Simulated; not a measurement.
## Single-point calculation, with input and output: WS$_{2}$ (part 1 of 2)

System: WS$_{2}$ (P6₃/mmc, 42 atoms in the cell).
Method: DFT PBE+D3(BJ), scalar-relativistic, plane waves, PAW, no spin polarisation.

The structure derives from a Materials Project entry. It belongs to a series of runs on one base structure; here: the perfect crystal in a cell of 42 atoms. Figures and captions count atoms from 1; the log counts them from 0 in places.

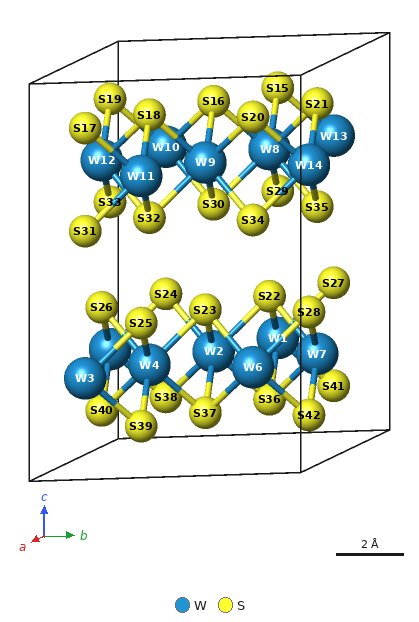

*The structure as given in the input (ball-and-stick view of the cell of the calculation, seen slightly off an axis; atoms are numbered from 1 in the order of the input).*

Near neighbours in the crystal (not all of them lie inside the picture): W has 6 S at 2.41 Å; S has 3 W at 2.41 Å.

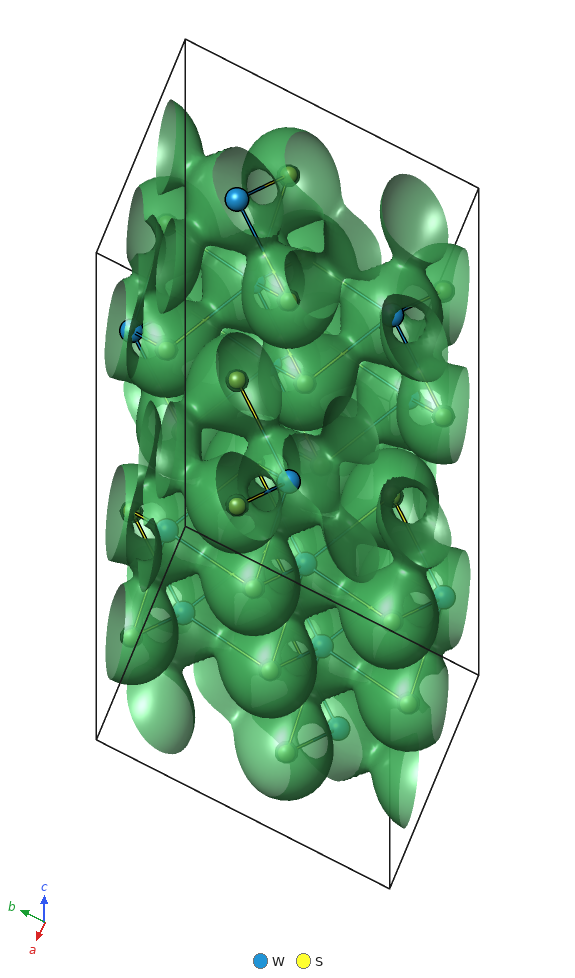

*Isosurface of the valence charge density (pseudo) at 0.5 e/Å³ (green), seen at an oblique angle. Sticks mark near contacts. The outline is the calculation cell.*

At this value the density is joined into sheets; it holds about 70 % of the electrons treated as valence (semicore included). On the grid the lowest density along these lines, outside the cores, is 0.63 e/Å³ (W–S, 2.41 Å). The fields are those of the smooth PAW valence density.

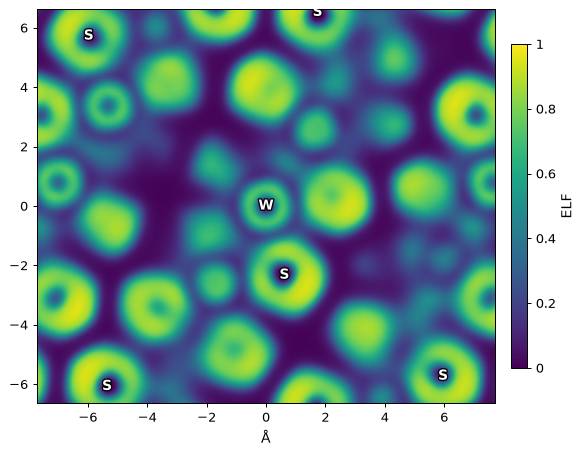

*ELF on the (111) plane of the calculation cell.*

The section cuts through W and S sites. W–S (2.41 Å): the ELF is about 0.50 at the midpoint. The ELF has a maximum of about 0.55 in the space between the atoms. The strong features right at W lie inside the PAW spheres (semicore, d or f shells) and say nothing about bonding.

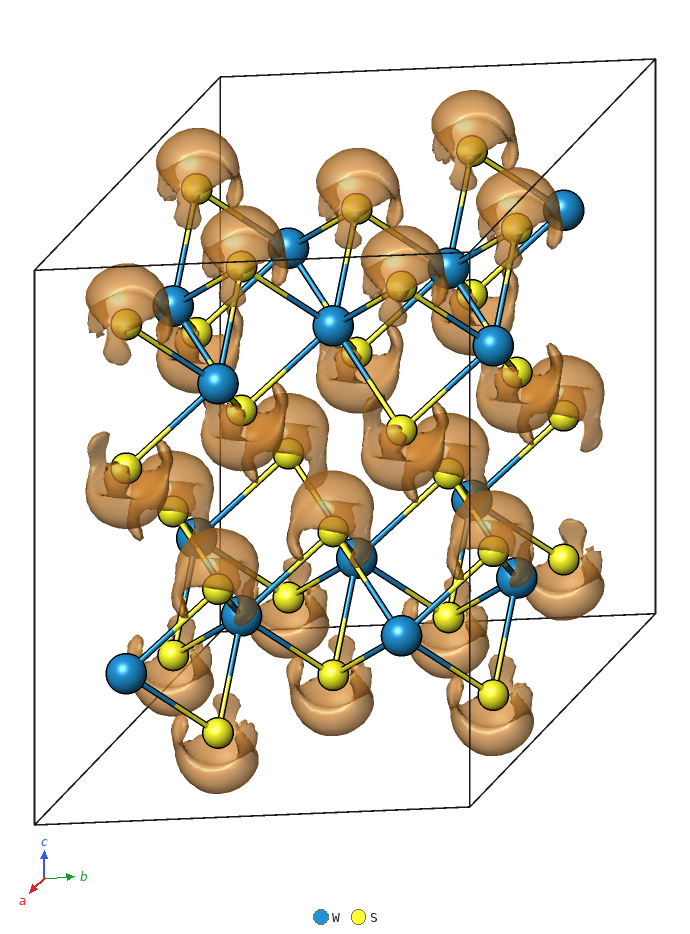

*Isosurface of the electron localisation function at 0.85 (orange), seen at an oblique angle. Core shells and regions of very low density are left out. Sticks mark near contacts. The outline is the calculation cell.*

Values along some short contacts: W–S (2.41 Å): the ELF is about 0.50 at the midpoint.

The input that produced these results follows, with the program's output.

Input
```yaml
crystal:
  lattice:
    - [7.8852229175, -2.7315213444, 0.0]
    - [-6.308178334, -5.4630426888, 0.0]
    - [0.0, 0.0, -12.1448340132]
  atoms:
    - { symbol: W, position: [0.0952380952, 0.619047619, 0.25] }
    - { symbol: W, position: [0.380952381, 0.4761904762, 0.25] }
    - { symbol: W, position: [0.9523809524, 0.1904761905, 0.25] }
    - { symbol: W, position: [0.6666666667, 0.3333333333, 0.25] }
    - { symbol: W, position: [0.2380952381, 0.0476190476, 0.25] }
    - { symbol: W, position: [0.8095238095, 0.7619047619, 0.25] }
    - { symbol: W, position: [0.5238095238, 0.9047619048, 0.25] }
    - { symbol: W, position: [0.3333333333, 0.6666666667, 0.75] }
    - { symbol: W, position: [0.619047619, 0.5238095238, 0.75] }
    - { symbol: W, position: [0.1904761905, 0.2380952381, 0.75] }
    - { symbol: W, position: [0.9047619048, 0.380952381, 0.75] }
    - { symbol: W, position: [0.4761904762, 0.0952380952, 0.75] }
    - { symbol: W, position: [0.0476190476, 0.8095238095, 0.75] }
    - { symbol: W, position: [0.7619047619, 0.9523809524, 0.75] }
    - { symbol: S, position: [0.0952380952, 0.619047619, 0.8796577967] }
    - { symbol: S, position: [0.380952381, 0.4761904762, 0.8796577967] }
    - { symbol: S, position: [0.9523809524, 0.1904761905, 0.8796577967] }
    - { symbol: S, position: [0.6666666667, 0.3333333333, 0.8796577967] }
    - { symbol: S, position: [0.2380952381, 0.0476190476, 0.8796577967] }
    - { symbol: S, position: [0.8095238095, 0.7619047619, 0.8796577967] }
    - { symbol: S, position: [0.5238095238, 0.9047619048, 0.8796577967] }
    - { symbol: S, position: [0.3333333333, 0.6666666667, 0.3796577967] }
    - { symbol: S, position: [0.619047619, 0.5238095238, 0.3796577967] }
    - { symbol: S, position: [0.1904761905, 0.2380952381, 0.3796577967] }
    - { symbol: S, position: [0.9047619048, 0.380952381, 0.3796577967] }
    - { symbol: S, position: [0.4761904762, 0.0952380952, 0.3796577967] }
    - { symbol: S, position: [0.0476190476, 0.8095238095, 0.3796577967] }
    - { symbol: S, position: [0.7619047619, 0.9523809524, 0.3796577967] }
    - { symbol: S, position: [0.0952380952, 0.619047619, 0.6203422033] }
    - { symbol: S, position: [0.380952381, 0.4761904762, 0.6203422033] }
    - { symbol: S, position: [0.9523809524, 0.1904761905, 0.6203422033] }
    - { symbol: S, position: [0.6666666667, 0.3333333333, 0.6203422033] }
    - { symbol: S, position: [0.2380952381, 0.0476190476, 0.6203422033] }
    - { symbol: S, position: [0.8095238095, 0.7619047619, 0.6203422033] }
    - { symbol: S, position: [0.5238095238, 0.9047619048, 0.6203422033] }
    - { symbol: S, position: [0.3333333333, 0.6666666667, 0.1203422033] }
    - { symbol: S, position: [0.619047619, 0.5238095238, 0.1203422033] }
    - { symbol: S, position: [0.1904761905, 0.2380952381, 0.1203422033] }
    - { symbol: S, position: [0.9047619048, 0.380952381, 0.1203422033] }
    - { symbol: S, position: [0.4761904762, 0.0952380952, 0.1203422033] }
    - { symbol: S, position: [0.0476190476, 0.8095238095, 0.1203422033] }
    - { symbol: S, position: [0.7619047619, 0.9523809524, 0.1203422033] }
basis:
  ecutwfc: 420
  xc_grid: 2
kpoints:
  mp_grid: { grid: [2, 2, 2], shift: [0.0, 0.0, 0.0] }
hamiltonian:
  xc: pbe
  dispersion: d3bj
scf:
  occupations: { method: gaussian, width: 0.01 }
output:
  forces: true
  stress: true
  eigenvalues: true
  write_density: true
  write_potential: true
  elf: true
  volumetric_format: npy
```

Run as:
```bash
dft run input.yaml --threads 4 --pin off --max-ram 6144MiB --backend cpu --events-out ev --progress --plain --runs-dir out
```

Output
```
Engine: dft, aarch64-unknown-linux-gnu
Pseudopotentials: kind: paw
Pseudopotential: W, paw, valence charge 14, recommended cutoff 420 eV (normal), W.paw
Pseudopotential: S, paw, valence charge 6, recommended cutoff 420 eV (normal), S.paw
Functional definition: PBE
  parameter kappa = 0.804
  parameter beta = 0.06672455060314922
  exchange = pbe_x(kappa = kappa, mu = beta*pi^2/3)
  correlation = pbe_c(beta = beta)
Crystal: 42 atoms, lattice volume = 732.433 Å³
Basis set: ecut = 420 eV, 14321 PW (Γ), exchange–correlation on 120×120×180 points (8 copies of the dense FFT grid, shifted against one another)
Bands: 224, of which v1, the nominal top of the filled ones, is band 182 counted from 1 (181 counted from 0)
Symmetry: 84 space group operations
Space group: P63/mmc (ITA 194), of the structure as read, at distance tolerance 9.0e-5 Å
k-points: 4 of 8
Non-local potential: W, projectors of the file, l = 0: 3, l = 1: 2, l = 2: 2, l = 3: 1
Non-local potential: S, projectors of the file, l = 0: 2, l = 1: 2, l = 2: 2
PAW form: soft (Blöchl's): semilocal exchange-correlation on the pseudo side does not see the compensation charge
PAW one-centre angular grid: W, 590 points (default); XC on 64 Gauss nodes
PAW one-centre angular grid: S, 110 points (default); XC on 64 Gauss nodes
Initial density: superposition of atomic densities (neutral atoms: chi_scale 0, normalization atom), corrected by the library's trained network
Initial wavefunctions: pseudopotential atomic-orbital guess
Functional: x = pbe(κ = 0.804, μ = 0.2195149727645171), c = pbe(β = 0.06672455060314922)
SCF iter   1: F=—  HF=-170697.152226 eV  |F-HF|=—  |Δ(HF+E_count)|=         —  Δρ=5.10e-3  dr2=6.78e-2  ethr=1.77e-3  ⟨swp⟩=6.0  Hψ=3600  notcnv=0  defer=20
preconditioner: auto → Resta (q_TF=auto, 2.428 Å⁻¹)  ε∞=7.7  [insulator: Δε(μ)=1.231 eV  Ē_g=8.426 eV  σ=0.010 eV  W_gap=1.00  n_scr=182 (ndim 8)  ℏωp=21.8 eV  f_vac=0.011  D(μ)=0.00/eV (n_scr^D=0)  ε∞_Penn≈7.7]
SCF iter   2: F=—  HF=-170697.188590 eV  |F-HF|=—  |Δ(HF+E_count)|=   3.64e-2  Δρ=2.84e-3  dr2=1.74e-2  ethr=1.86e-5  ⟨swp⟩=2.2  Hψ=1408  notcnv=0  defer=134
SCF iter   3: F=—  HF=-170697.219545 eV  |F-HF|=—  |Δ(HF+E_count)|=   3.10e-2  Δρ=7.37e-4  dr2=2.82e-3  ethr=4.77e-6  ⟨swp⟩=2.0  Hψ=1234  notcnv=0  defer=134
SCF iter   4: F=—  HF=-170697.220890 eV  |F-HF|=—  |Δ(HF+E_count)|=   1.34e-3  Δρ=1.00e-4  dr2=1.20e-4  ethr=7.76e-7  ⟨swp⟩=2.0  Hψ=1244  notcnv=0  defer=134
SCF iter   5: F=—  HF=-170697.220918 eV  |F-HF|=—  |Δ(HF+E_count)|=   2.86e-5  Δρ=3.11e-5  dr2=8.32e-6  ethr=3.31e-8  ⟨swp⟩=2.0  Hψ=1158  notcnv=0  defer=134
SCF iter   6: F=—  HF=-170697.220162 eV  |F-HF|=—  |Δ(HF+E_count)|=   7.56e-4  Δρ=8.54e-6  dr2=6.12e-7  ethr=2.29e-9  ⟨swp⟩=2.0  Hψ=1260  notcnv=0  defer=134
SCF iter   7: F=-170697.220163 eV  HF=-170697.220163 eV  |F-HF|=1.31e-8  |Δ(HF+E_count)|=   5.26e-7  Δρ=1.39e-6  dr2=2.34e-8  ethr=2.75e-11  ⟨swp⟩=15.0  Hψ=7061  notcnv=0
SCF 1 converged in 7 iterations: F = -170697.220163 eV  dr2 = 2.34e-8
  greatest PAW one-centre occupation: 1.000 electrons in one spin orbital (limit 2), on the W atom at site 13 (counted from 0), in its partial waves of l = 0
SCF converged after 7 iterations
Free energy (F): -170697.220163 eV
Harris-Foulkes:  -170697.220163 eV  (|F-HF|=1.31e-8)
Internal energy: -170697.220163 eV  (E = F + TS)
E sigma→0 (E₀):  -170697.220163 eV
Fermi energy:    12.681403 eV
--- Per-component energies (eV) ---
  E_band       = -2503.441834
  E_kinetic    = 9342.633013
  E_local      = -23539.456381  (includes V_loc(G=0)·N_el)
  E_nonlocal   = 803.630267
  E_hartree    = 9300.573908
  E_xc         = -6476.754659
  E_vxc        = -5819.563137  (∫ρ·V_xc dr)
  E_paw        = -136684.336202  (= ΣΔE_a)
  E_vpaw       = -1891.853338  (= ΣTr[D̂ρ^β])
  E_aug_tail   = -0.000860  (compensation charges beyond the density's cutoff)
  E_ewald      = -23425.235922
  E_disp       = -18.273326  (pairwise vdW)
  E_smearing   = -0.000000  (= −TS)
  E_closure    = -0.000000  (closes the sum)
  Σ components = -170697.220163   (vs F -170697.220163, Δ=0.00e0)
--- Forces (eV/Å), atoms counted from 1 ---
  atom   1  W      0.00000000    -0.00000000     0.00000000
  atom   2  W      0.00000000     0.00000000     0.00000000
  atom   3  W      0.00000000    -0.00000000     0.00000000
  atom   4  W      0.00000000     0.00000000     0.00000000
  atom   5  W      0.00000000    -0.00000000     0.00000000
  atom   6  W      0.00000000     0.00000000    -0.00000000
  atom   7  W      0.00000000    -0.00000000     0.00000000
  atom   8  W     -0.00000000    -0.00000000     0.00000000
  atom   9  W     -0.00000000     0.00000000     0.00000000
  atom  10  W     -0.00000000    -0.00000000    -0.00000000
  atom  11  W     -0.00000000     0.00000000    -0.00000000
  atom  12  W     -0.00000000    -0.00000000    -0.00000000
  atom  13  W     -0.00000000    -0.00000000     0.00000000
  atom  14  W     -0.00000000     0.00000000     0.00000000
  atom  15  S     -0.00000000    -0.00000000    -0.00588853
  atom  16  S     -0.00000000    -0.00000000    -0.00588853
  atom  17  S     -0.00000000     0.00000000    -0.00588853
  atom  18  S     -0.00000000    -0.00000000    -0.00588853
  atom  19  S     -0.00000000    -0.00000000    -0.00588853
  atom  20  S     -0.00000000     0.00000000    -0.00588853
  atom  21  S     -0.00000000    -0.00000000    -0.00588853
  atom  22  S      0.00000000     0.00000000    -0.00588853
  atom  23  S      0.00000000     0.00000000    -0.00588853
  atom  24  S      0.00000000     0.00000000    -0.00588853
  atom  25  S      0.00000000     0.00000000    -0.00588853
  atom  26  S      0.00000000     0.00000000    -0.00588853
  atom  27  S      0.00000000     0.00000000    -0.00588853
  atom  28  S      0.00000000     0.00000000    -0.00588853
  atom  29  S     -0.00000000    -0.00000000     0.00588853
  atom  30  S     -0.00000000    -0.00000000     0.00588853
  atom  31  S     -0.00000000    -0.00000000     0.00588853
  atom  32  S     -0.00000000    -0.00000000     0.00588853
  atom  33  S     -0.00000000    -0.00000000     0.00588853
  atom  34  S     -0.00000000    -0.00000000     0.00588853
  atom  35  S     -0.00000000    -0.00000000     0.00588853
  atom  36  S      0.00000000     0.00000000     0.00588853
  atom  37  S      0.00000000     0.00000000     0.00588853
  atom  38  S      0.00000000     0.00000000     0.00588853
  atom  39  S      0.00000000     0.00000000     0.00588853
  atom  40  S      0.00000000     0.00000000     0.00588853
  atom  41  S      0.00000000     0.00000000     0.00588853
  atom  42  S      0.00000000     0.00000000     0.00588853
  max |Σ_I F_I| component: 3.04e-17 eV/Å
--- Stress (GPa, compression-positive) ---
        0.009736      -0.000000       0.000000
        0.000000       0.009736      -0.000000
        0.000000       0.000000       0.002974
  P = ⅓ Tr σ = 0.0075 GPa (0.075 kbar)
--- Band table (eV) ---
```

A run of the PBE+D3(BJ) single point behind this (42 atoms in its input) took 20 s on 4 threads of Arm Neoverse V1, with a peak memory of 3 GiB. The host was shared, and the program was a development build.
